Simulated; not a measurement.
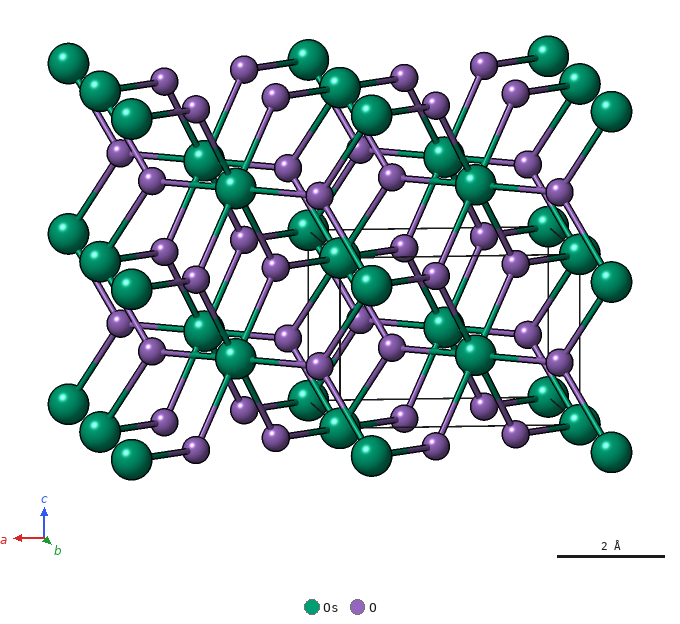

Fig. 1: The input geometry (ball-and-stick view of the cell of the calculation, repeated 2 × 2 × 2, seen at an oblique angle). An atom can appear more than once, as a periodic image. Near neighbours in the periodic cell (some may lie outside the picture): Os has 6 O at 1.97 to 2.02 Å; O has 3 Os at 1.97 to 2.02 Å.

Geometry relaxation, with input and output: OsO₂ (part 1 of 2)

OsO₂ (6 atoms in the cell), computed with DFT PBE, spin-orbit coupling, plane waves, PAW.

The structure derives from an entry of the Crystallography Open Database. It belongs to a series of runs on one base structure; here: volume 10.934 Å³/atom.

### Log
```
Engine: dft, aarch64-unknown-linux-gnu
Pseudopotentials: kind: paw_fr
Pseudopotential: Os, paw_fr, valence charge 16, recommended cutoff 420 eV (normal), Os.paw#standard-fr
Pseudopotential: O, paw_fr, valence charge 6, recommended cutoff 420 eV (normal), O.paw#standard-fr
Functional definition: PBE
  parameter kappa = 0.804
  parameter beta = 0.06672455060314922
  exchange = pbe_x(kappa = kappa, mu = beta*pi^2/3)
  correlation = pbe_c(beta = beta)
Crystal: 6 atoms, lattice volume = 65.602 Å³
Basis set: ecut = 420 eV, 1275 PW (Γ), exchange–correlation on 64×64×48 points (8 copies of the dense FFT grid, shifted against one another)
Bands: 68, of which v1, the nominal top of the filled ones, is band 56 counted from 1 (55 counted from 0)
Symmetry: 8 space group operations + 8 with time reversal
Magnetic group: BNS 136.501 (UNI 1161), of the structure as read, at distance tolerance 4.0e-5 Å
k-points: 60 of 360 (time reversal used)
Projection manifold: j_resolved (fully-relativistic pseudo-atomic orbitals)
Non-local potential: Os, projectors of the file, l = 0: 3, l = 1: 4, l = 2: 4, l = 3: 2
Non-local potential: O, projectors of the file, l = 0: 2, l = 1: 4, l = 2: 2
PAW form: soft (Blöchl's): semilocal exchange-correlation on the pseudo side does not see the compensation charge
PAW one-centre angular grid: Os, 590 points (default); XC on 64 Gauss nodes
PAW one-centre angular grid: O, 110 points (default); XC on 64 Gauss nodes
Initial density: superposition of atomic densities (chi_scale 0.1, normalization cell, long waves kept (reshape's long-wave potential 0.00 eV rms))
Starting moments: Σ|m| = 0.1 μB on 2 of 6 sites
Initial wavefunctions: pseudopotential atomic-orbital guess
Functional: x = pbe(κ = 0.804, μ = 0.2195149727645171), c = pbe(β = 0.06672455060314922)
SCF iter   1: F=—  HF=-25093.350739 eV  |F-HF|=—  |Δ(HF+E_count)|=         —  Δρ=7.93e-2  dr2=1.74e0  dr2_m=1.63e-3  ethr=3.10e-3  |M|=1.79e-2 ∫|m|=2.49e-2 μB  |m|>n=0.0e0 m-floor=0.0e0 τ_xc=0.0e0 mc-row=0.0e0  β_m=0.30  ⟨swp⟩=6.1  Hψ=17388  notcnv=0  defer=62
preconditioner: auto → Kerker (q_TF=auto, 2.657 Å⁻¹)  [metal: Δε(μ)=0.050 eV  Ē_g=10.455 eV  σ=0.050 eV  W_gap=0.45  n_scr=18 (ndim 8)  ℏωp=29.0 eV  f_vac=0.000  D(μ)=0.90/eV (n_scr^D=4)]
spin=Noncollinear: Kerker preconditioning applied to the charge; magnetization (m_x, m_y, m_z) channels mix plain (no charge-response kernel on spin).
SCF iter   2: F=—  HF=-25093.220854 eV  |F-HF|=—  |Δ(HF+E_count)|=   1.30e-1  Δρ=5.75e-2  dr2=9.32e-1  dr2_m=8.90e-4  ethr=3.10e-3  |M|=1.46e-2 ∫|m|=2.04e-2 μB  |m|>n=0.0e0 m-floor=0.0e0 τ_xc=5.8e-6 mc-row=0.0e0  β_m=0.30  ⟨swp⟩=1.0  Hψ=4740  notcnv=0  defer=84
SCF iter   3: F=—  HF=-25093.098953 eV  |F-HF|=—  |Δ(HF+E_count)|=   1.22e-1  Δρ=1.10e-2  dr2=7.48e-2  dr2_m=4.69e-4  ethr=1.66e-3  |M|=1.35e-2 ∫|m|=1.74e-2 μB  |m|>n=0.0e0 m-floor=0.0e0 τ_xc=7.0e-6 mc-row=0.0e0  β_m=0.30  ⟨swp⟩=2.3  Hψ=6156  notcnv=0  defer=327
SCF iter   4: F=—  HF=-25093.102904 eV  |F-HF|=—  |Δ(HF+E_count)|=   3.95e-3  Δρ=7.04e-3  dr2=2.26e-2  dr2_m=2.64e-4  ethr=1.34e-4  |M|=1.10e-2 ∫|m|=1.43e-2 μB  |m|>n=0.0e0 m-floor=0.0e0 τ_xc=6.6e-6 mc-row=0.0e0  β_m=0.30  ⟨swp⟩=2.3  Hψ=5592  notcnv=0  defer=392
SCF iter   5: F=—  HF=-25093.108874 eV  |F-HF|=—  |Δ(HF+E_count)|=   5.97e-3  Δρ=4.46e-3  dr2=8.33e-3  dr2_m=1.51e-4  ethr=4.04e-5  |M|=8.99e-3 ∫|m|=1.16e-2 μB  |m|>n=0.0e0 m-floor=0.0e0 τ_xc=5.5e-6 mc-row=0.0e0  β_m=0.30  ⟨swp⟩=1.0  Hψ=3688  notcnv=0  defer=392
SCF iter   6: F=—  HF=-25093.112867 eV  |F-HF|=—  |Δ(HF+E_count)|=   3.99e-3  Δρ=2.03e-3  dr2=1.25e-3  dr2_m=8.72e-5  ethr=1.49e-5  |M|=7.33e-3 ∫|m|=9.58e-3 μB  |m|>n=0.0e0 m-floor=0.0e0 τ_xc=4.3e-6 mc-row=0.0e0  β_m=0.30  ⟨swp⟩=2.6  Hψ=6794  notcnv=0  defer=392
SCF iter   7: F=—  HF=-25093.113722 eV  |F-HF|=—  |Δ(HF+E_count)|=   8.55e-4  Δρ=5.83e-4  dr2=1.30e-4  dr2_m=5.11e-5  ethr=2.23e-6  |M|=6.02e-3 ∫|m|=7.88e-3 μB  |m|>n=0.0e0 m-floor=0.0e0 τ_xc=3.2e-6 mc-row=0.0e0  β_m=0.30  ⟨swp⟩=2.0  Hψ=5494  notcnv=0  defer=392
Mixer restart at iter 7: flushing history
spin-set hold released at iteration 7 (site moments contracting): the magnetisation degrees of freedom join the quasi-Newton model from the next iteration; the mixer history was flushed
SCF iter   8: F=—  HF=-25093.113773 eV  |F-HF|=—  |Δ(HF+E_count)|=   5.14e-5  Δρ=4.49e-4  dr2=9.37e-5  dr2_m=3.04e-5  ethr=2.32e-7  |M|=4.93e-3 ∫|m|=6.46e-3 μB  |m|>n=0.0e0 m-floor=0.0e0 τ_xc=2.4e-6 mc-row=0.0e0  β_m=0.65  ⟨swp⟩=1.0  Hψ=3688  notcnv=0  defer=392
SCF iter   9: F=—  HF=-25093.113793 eV  |F-HF|=—  |Δ(HF+E_count)|=   1.94e-5  Δρ=1.50e-4  dr2=1.73e-5  dr2_m=4.15e-7  ethr=1.67e-7  |M|=9.80e-4 ∫|m|=1.38e-3 μB  |m|>n=0.0e0 m-floor=0.0e0 τ_xc=1.7e-7 mc-row=0.0e0  β_m=0.65  ⟨swp⟩=2.0  Hψ=5686  notcnv=0  defer=392
SCF iter  10: F=—  HF=-25093.113801 eV  |F-HF|=—  |Δ(HF+E_count)|=   8.32e-6  Δρ=5.49e-5  dr2=2.54e-6  dr2_m=2.97e-7  ethr=3.09e-8  |M|=2.71e-5 ∫|m|=2.99e-4 μB  |m|>n=0.0e0 m-floor=0.0e0 τ_xc=2.8e-8 mc-row=0.0e0  β_m=0.82  ⟨swp⟩=2.0  Hψ=5543  notcnv=0  defer=392
SCF iter  11: F=—  HF=-25093.113803 eV  |F-HF|=—  |Δ(HF+E_count)|=   1.63e-6  Δρ=1.00e-5  dr2=8.60e-8  dr2_m=1.31e-8  ethr=1.79e-10  |M|=1.39e-4 ∫|m|=1.99e-4 μB  |m|>n=0.0e0 m-floor=0.0e0 τ_xc=2.6e-9 mc-row=0.0e0  β_m=0.91  ⟨swp⟩=8.7  Hψ=19262  notcnv=0
SCF iter  12: F=—  HF=-25093.113803 eV  |F-HF|=—  |Δ(HF+E_count)|=   3.03e-8  Δρ=4.13e-6  dr2=7.08e-9  dr2_m=2.88e-9  ethr=1.54e-10  |M|=7.72e-5 ∫|m|=1.07e-4 μB  |m|>n=0.0e0 m-floor=0.0e0 τ_xc=1.0e-9 mc-row=0.0e0  β_m=0.96  ⟨swp⟩=3.0  Hψ=10418  notcnv=0
SCF iter  13: F=—  HF=-25093.113803 eV  |F-HF|=—  |Δ(HF+E_count)|=   5.68e-9  Δρ=5.37e-7  dr2=1.34e-10  dr2_m=8.31e-11  ethr=1.26e-11  |M|=1.23e-5 ∫|m|=1.91e-5 μB  |m|>n=0.0e0 m-floor=0.0e0 τ_xc=3.7e-11 mc-row=0.0e0  β_m=0.98  ⟨swp⟩=3.0  Hψ=9564  notcnv=0
SCF iter  14: F=-25093.113803 eV  HF=-25093.113803 eV  |F-HF|=0.00e0  |Δ(HF+E_count)|=  3.06e-10  Δρ=1.49e-7  dr2=1.32e-11  dr2_m=4.77e-12  ethr=1.00e-12  |M|=2.14e-6 ∫|m|=4.31e-6 μB  |m|>n=0.0e0 m-floor=0.0e0 τ_xc=3.0e-13 mc-row=0.0e0  ⟨swp⟩=2.0  Hψ=7682  notcnv=0
WARN: the starting moments were not kept: the SCF closed with an absolute magnetisation of 4.3e-6 μB, where they sum to 0.1 μB in size (2 sites). That is at most 0.1 of that sum. Measured as dr2_m measures the in/out step, that magnetisation stands 3.2e-12 eV from none, at or under the dr2_threshold of 1.0e-7 eV: it is no larger than a step whose dr2_m would equal this threshold. The system may hold no moment; this SCF shows only that its start led to no more than that. To try another start: raise the starting moments (crystal.atoms[].spin, magnetization.per_species, magnetization.initial_magnetization, or on a non-collinear deck that types none of these the spinor_matrix: blocks that start its atoms; where the total moment is fixed, keep their sum and leave initial_magnetization as it is; typed ones take the place of any that the run laid by itself, positive ones on a crystal's lanthanoids without a Hubbard term where scf.initial_density.shell_occupations: [] is typed) or, if the notice of its spin-set hold's release reads "site moments contracting" or "site moments show no strong build", lengthen the hold (scf.mixing.spin_hold: { on: { confirm: 4 } }). Each may lead to a state that holds a moment. A second SCF, from the converged charge density, with the starting moments and any scf.initial_density.shell_occupations laid on it anew, would have followed, and was not run: the deck does not ask for one (magnetization.retry_lost_moments is false, the default). To let it run, set magnetization.retry_lost_moments: true and run the deck again, where that key's refused combinations let it; where memory then withholds it, that run's warning says so.
SCF 1 converged in 14 iterations: F = -25093.113803 eV  dr2 = 1.32e-11
  greatest PAW one-centre occupation: 1.000 electrons in one spin orbital (limit 2), on the Os atom at site 1 (counted from 0), in its partial waves of l = 0
relax step   1: F+E_penalty+E_count = -25093.11380273 eV  Δ(F+E_penalty+E_count) = +0.000e0 eV  max|allowed force component| = 2.976e-3 eV/Å  Δτ_max = 0.0000 Å  P = +0.074 GPa  Ω = 65.602 Å³  fix = [volume]  reactions: volume +0.074 GPa  (14 SCF iters, dr2 threshold 1.00e-7 eV, accepted)
Projection manifold: j_resolved (fully-relativistic pseudo-atomic orbitals)
Initial density: handed on by an earlier stage of this run
Starting moments: Σ|m| = 0.1 μB on 2 of 6 sites; this step starts from the density that it was given
Initial wavefunctions: those handed on with the density
iter 1 solved again at ethr=2.47e-8 eV; its pass at ethr=3.10e-3 eV (dr2=1.38e-5 eV) is discarded
SCF iter   1: F=—  HF=-25093.113875 eV  |F-HF|=—  |Δ(HF+E_count)|=         —  Δρ=3.07e-4  dr2=2.27e-5  dr2_m=1.27e-9  ethr=2.47e-8  |M|=1.04e-6 ∫|m|=2.97e-5 μB  |m|>n=0.0e0 m-floor=0.0e0 τ_xc=3.9e-11 mc-row=0.0e0  β_m=0.30  ⟨swp⟩=3.0  Hψ=17184  notcnv=0
preconditioner: auto → Kerker (q_TF=auto, 2.657 Å⁻¹)  [metal: Δε(μ)=0.037 eV  Ē_g=10.683 eV  σ=0.050 eV  W_gap=0.40  n_scr=18 (ndim 8)  ℏωp=29.0 eV  f_vac=0.022  D(μ)=1.26/eV (n_scr^D=4)]
spin=Noncollinear: Kerker preconditioning applied to the charge; magnetization (m_x, m_y, m_z) channels mix plain (no charge-response kernel on spin).
SCF iter   2: F=—  HF=-25093.113873 eV  |F-HF|=—  |Δ(HF+E_count)|=   1.57e-6  Δρ=2.19e-4  dr2=1.17e-5  dr2_m=7.33e-10  ethr=2.47e-8  |M|=1.23e-6 ∫|m|=2.41e-5 μB  |m|>n=0.0e0 m-floor=0.0e0 τ_xc=2.4e-11 mc-row=0.0e0  β_m=0.65  ⟨swp⟩=1.0  Hψ=4080  notcnv=0
SCF iter   3: F=—  HF=-25093.113872 eV  |F-HF|=—  |Δ(HF+E_count)|=   8.94e-7  Δρ=2.31e-5  dr2=1.96e-7  dr2_m=1.81e-11  ethr=2.09e-8  |M|=6.89e-7 ∫|m|=5.73e-6 μB  |m|>n=0.0e0 m-floor=0.0e0 τ_xc=1.4e-12 mc-row=0.0e0  β_m=0.82  ⟨swp⟩=2.9  Hψ=7366  notcnv=0
SCF iter   4: F=-25093.113872 eV  HF=-25093.113872 eV  |F-HF|=2.93e-8  |Δ(HF+E_count)|=   7.18e-8  Δρ=9.64e-6  dr2=6.01e-8  dr2_m=7.35e-13  ethr=2.79e-10  |M|=2.70e-7 ∫|m|=1.46e-6 μB  |m|>n=0.0e0 m-floor=0.0e0 τ_xc=2.0e-14 mc-row=0.0e0  ⟨swp⟩=4.0  Hψ=11608  notcnv=0
the starting moments were not kept: the SCF closed with an absolute magnetisation of 1.4e-6 μB, where they sum to 0.1 μB in size (2 sites). That is at most 0.1 of that sum. Measured as dr2_m measures the in/out step, that magnetisation stands 3.4e-13 eV from none, at or under the dr2_threshold of 1.6e-7 eV: it is no larger than a step whose dr2_m would equal this threshold.
SCF 2 converged in 4 iterations: F = -25093.113872 eV  dr2 = 6.01e-8
relax step   2: F+E_penalty+E_count = -25093.11387243 eV  Δ(F+E_penalty+E_count) = -6.969e-5 eV  max|allowed force component| = 2.860e-3 eV/Å  Δτ_max = 0.0010 Å  P = -0.014 GPa  Ω = 65.602 Å³  energy of the carried Pulay correction = +7.357e-6 eV  fix = [volume]  reactions: volume -0.014 GPa  (4 SCF iters, dr2 threshold 1.57e-7 eV, accepted)
Projection manifold: j_resolved (fully-relativistic pseudo-atomic orbitals)
Initial wavefunctions: pseudopotential atomic-orbital guess (no wavefunctions were taken with the density)
iter 1 solved again at ethr=4.02e-8 eV; its pass at ethr=3.10e-3 eV (dr2=2.25e-5 eV) is discarded
SCF iter   1: F=—  HF=-25093.113818 eV  |F-HF|=—  |Δ(HF+E_count)|=         —  Δρ=1.30e-5  dr2=6.35e-8  dr2_m=7.13e-13  ethr=4.02e-8  |M|=4.81e-7 ∫|m|=1.64e-6 μB  |m|>n=0.0e0 m-floor=0.0e0 τ_xc=9.5e-14 mc-row=0.0e0  β_m=0.30  ⟨swp⟩=3.5  Hψ=29658  notcnv=0
preconditioner: auto → Kerker (q_TF=auto, 2.657 Å⁻¹)  [metal: Δε(μ)=0.038 eV  Ē_g=10.683 eV  σ=0.050 eV  W_gap=0.41  n_scr=18 (ndim 8)  ℏωp=29.0 eV  f_vac=0.022  D(μ)=1.25/eV (n_scr^D=4)]
spin=Noncollinear: Kerker preconditioning applied to the charge; magnetization (m_x, m_y, m_z) channels mix plain (no charge-response kernel on spin).
SCF iter   2: F=—  HF=-25093.113818 eV  |F-HF|=—  |Δ(HF+E_count)|=   3.42e-7  Δρ=8.30e-6  dr2=2.35e-8  dr2_m=4.97e-13  ethr=1.13e-10  |M|=2.56e-7 ∫|m|=1.21e-6 μB  |m|>n=0.0e0 m-floor=0.0e0 τ_xc=6.8e-14 mc-row=0.0e0  β_m=0.48  ⟨swp⟩=1.9  Hψ=6373  notcnv=0
SCF iter   3: F=—  HF=-25093.113818 eV  |F-HF|=—  |Δ(HF+E_count)|=   1.71e-8  Δρ=3.30e-6  dr2=6.13e-9  dr2_m=1.44e-13  ethr=4.20e-11  |M|=1.47e-7 ∫|m|=6.91e-7 μB  |m|>n=0.0e0 m-floor=0.0e0 τ_xc=2.3e-14 mc-row=0.0e0  β_m=0.74  ⟨swp⟩=1.5  Hψ=4898  notcnv=0
SCF iter   4: F=-25093.113818 eV  HF=-25093.113818 eV  |F-HF|=3.38e-10  |Δ(HF+E_count)|=   4.51e-9  Δρ=9.57e-7  dr2=3.02e-10  dr2_m=2.16e-15  ethr=2.14e-12  |M|=4.21e-8 ∫|m|=8.59e-8 μB  |m|>n=0.0e0 m-floor=0.0e0 τ_xc=1.6e-16 mc-row=0.0e0  ⟨swp⟩=2.9  Hψ=14944  notcnv=0
the starting moments were not kept: the SCF closed with an absolute magnetisation of 8.5e-8 μB, where they sum to 0.1 μB in size (2 sites). That is at most 0.1 of that sum. Measured as dr2_m measures the in/out step, that magnetisation stands 1.3e-15 eV from none, at or under the dr2_threshold of 1.2e-9 eV: it is no larger than a step whose dr2_m would equal this threshold.
SCF 3 converged in 4 iterations: F = -25093.113818 eV  dr2 = 3.02e-10
relax step   3: F+E_penalty+E_count = -25093.11381838 eV  Δ(F+E_penalty+E_count) = +5.405e-5 eV  max|allowed force component| = 2.884e-3 eV/Å  Δτ_max = 0.0000 Å  P = -0.014 GPa  Ω = 65.602 Å³  fix = [volume]  reactions: volume -0.014 GPa  stress off target by 4.87e-2 GPa on what of the cell is left free  SCF on the basis re-selected at this cell (its energy is not comparable with the rows above)  (4 SCF iters)
```

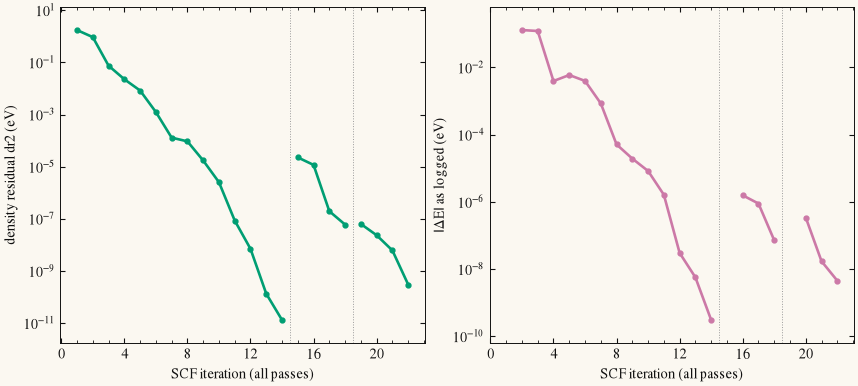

Fig. 2: Convergence of the self-consistent field: density residual dr2 and size of the energy change against the SCF iteration. The dotted lines part the SCF passes of the relaxation: geometry steps, rejected trials and re-solves on a re-selected basis. The passes take 14, 4 and 4 iterations.

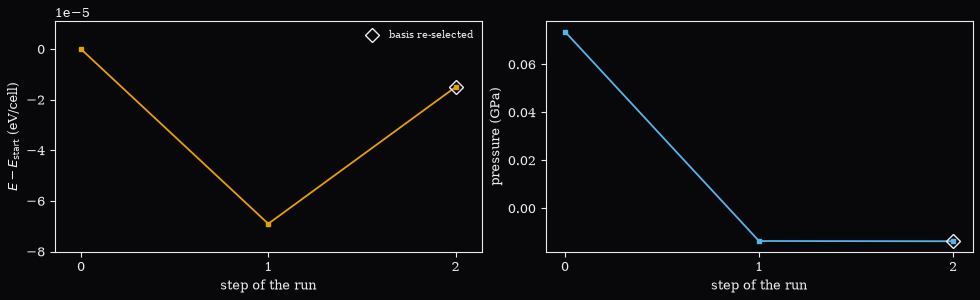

Fig. 3: Progress of the relaxation, step by step (the first geometry is step 0 here and step 1 in the log). No atom moves by more than 0.005 Å relative to the cell. The space group stays P4_2/mnm (No. 136). After 1 geometry step the energy has fallen by 0.1 meV per cell of the calculation. Largest force component: 0.003 eV/Å at the start, 0.0029 eV/Å at the end. The pressure goes from 0.07 to −0.01 GPa. A last SCF at the same geometry on a re-selected plane-wave basis shifts the energy by +0.1 meV per cell of the calculation. (Atoms are counted from 1 in the order of the input.)

The PBE fixed-volume relaxation with spin-orbit coupling behind this (6 atoms in its input) took 70 s (wall time) on 4 threads of Arm Neoverse V2, with a peak memory of 0.93 GiB. The command was `dft run input.yaml --threads 4 --pin off --max-ram 7168MiB --backend cpu --events-out ev --progress --plain --runs-dir out`. The host was shared, so the time is rough. The program was a development build.
